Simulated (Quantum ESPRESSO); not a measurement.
**A series of single points on ZrSiS**

System: ZrSiS (P4/nmm, 6 atoms in the cell).
Method: Kohn-Sham DFT of a periodic cell, LDA, GBRV 1.5 LDA, no spin polarisation (Quantum ESPRESSO 7.5).

The 7 runs differ only in the geometry, by an even scaling of the cell at fixed fractional positions. The structure derives from an entry of the Crystallography Open Database.

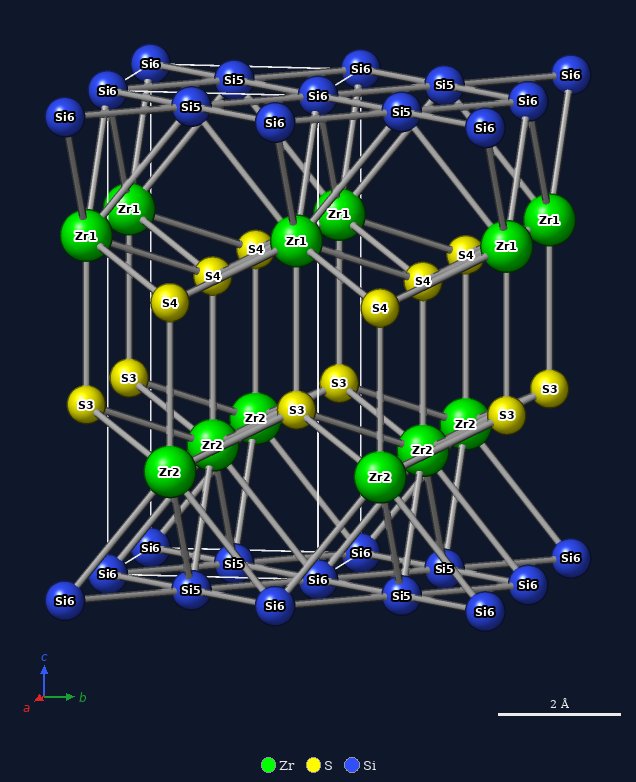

Figure 1. The structure of run 4 (ball-and-stick view of the cell of the calculation, repeated 2 × 2 × 1, seen slightly off an axis; atoms are numbered from 1 in the order of the input). An atom can appear more than once, as a periodic image.

### Input of run 4
```
&CONTROL
  calculation = 'scf'
  prefix = 'pwscf'
  outdir = './tmp'
  pseudo_dir = './pseudo'
  tstress = .true.
  disk_io = 'nowf'
/
&SYSTEM
  ibrav = 0
  nat = 6
  ntyp = 3
  ecutwfc = 45
  ecutrho = 360
  nbnd = 31
  occupations = 'smearing'
  smearing = 'fd'
  degauss = 0.00367493
/
&ELECTRONS
  conv_thr = 1.2d-09
  electron_maxstep = 120
  mixing_beta = 0.5
/
ATOMIC_SPECIES
Zr    91.2240 zr_lda_v1.uspp.F.UPF
S     32.0600 s_lda_v1.4.uspp.F.UPF
Si    28.0850 si_lda_v1.uspp.F.UPF
CELL_PARAMETERS angstrom
   3.5440000000    0.0000000000    0.0000000000
   0.0000000000    3.5440000000    0.0000000000
   0.0000000000    0.0000000000    8.0550000000
ATOMIC_POSITIONS crystal
Zr     0.5000000000    0.0000000000    0.7275000000
Zr     0.0000000000    0.5000000000    0.2725000000
S      0.5000000000    0.0000000000    0.3780000000
S      0.0000000000    0.5000000000    0.6220000000
Si     0.5000000000    0.5000000000    0.0000000000
Si     0.0000000000    0.0000000000    0.0000000000
K_POINTS automatic
8 8 4 0 0 0
```

Command:
```bash
OMP_NUM_THREADS=1 mpirun -n 2 pw.x -nk 2 -in pw.in > pw.out
```

Run 6 differs from it as follows:
```diff
-   3.5440000000    0.0000000000    0.0000000000
-   0.0000000000    3.5440000000    0.0000000000
-   0.0000000000    0.0000000000    8.0550000000
+   3.5906369271    0.0000000000    0.0000000000
+   0.0000000000    3.5906369271    0.0000000000
+   0.0000000000    0.0000000000    8.1609989978
```

### Results, with one run withheld

```tsv
run	volume per atom (Å³)	free energy per atom, from the lowest run given (meV)	pressure (GPa)
1	15.850	4.99	4.07
2	16.187	0.00	0.69
3	16.524	1.78	−2.35
4	16.862	9.57	−5.07
5	17.199	22.82	−7.51
6	17.536	?	?
7	17.873	63.37	−11.65
```

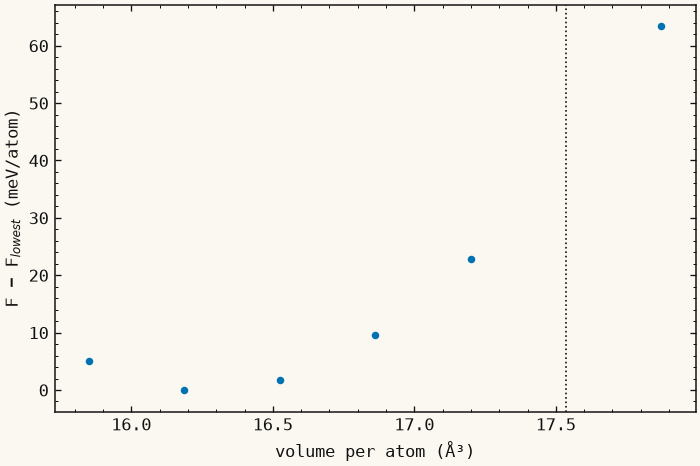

Figure 2. Free energy per atom of the runs given; the dotted line marks run 6.

What should run 6 give?

A cubic polynomial in V^(−2/3) (the Birch–Murnaghan form), fitted to the 6 runs given, misses them by at most 0.02 meV per atom. With x = V^(−2/3) − 0.15289 Å⁻², it reads F = 5.7865 − 4094.7 x + 7.0371e+05 x² + 5.328e+05 x³ (meV per atom). At run 6 it gives 40.91 meV per atom, and the run itself gives 40.92. The slope of the fit gives a pressure −dF/dV of −9.68 GPa there, and the run prints −9.69 GPa. The fit has its minimum at 16.263 Å³ per atom, where V d²F/dV² gives 151 GPa. Cell shape and fractional positions are held, so this is the stiffness under even scaling; the relaxed bulk modulus wasn't computed.

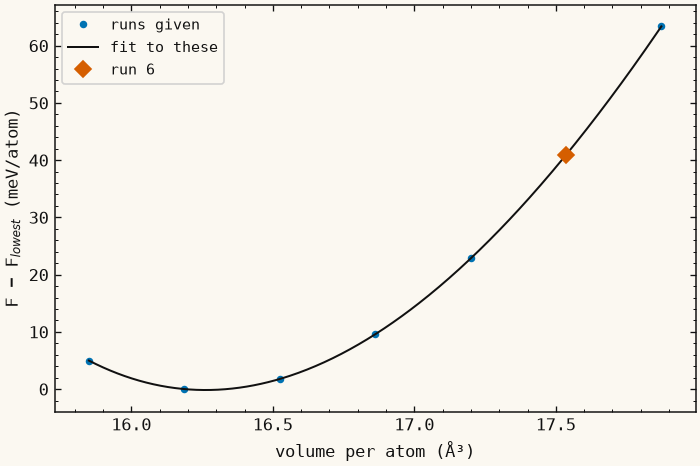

Figure 3. The fit and the withheld run.

### Some lines of the output (run 6)
```
[...]
     total energy              =    -266.51693183 Ry
     total energy              =    -266.50236498 Ry
     total energy              =    -266.61395769 Ry
     total energy              =    -266.61798758 Ry
     total energy              =    -266.61849632 Ry
     total energy              =    -266.61855126 Ry
     total energy              =    -266.61855412 Ry
     total energy              =    -266.61855456 Ry
     total energy              =    -266.61855464 Ry
     the Fermi energy is    12.1071 ev
!    total energy              =    -266.61855464 Ry
     The total energy is F=E-TS. E is the sum of the following terms:
     Computing stress (Cartesian axis) and pressure
          total   stress  (Ry/bohr**3)                   (kbar)     P=      -96.89
```

Notes on the run: negative rho.

Cost: 7 timed runs behind this (LDA single point; inputs of 6 atoms) took 61 to 76 s of wall time each (median 67 s), on 2 MPI ranks of Intel Xeon Platinum 8259CL (Skylake/Cascade Lake). The hosts were shared with other jobs, which can slow a run.
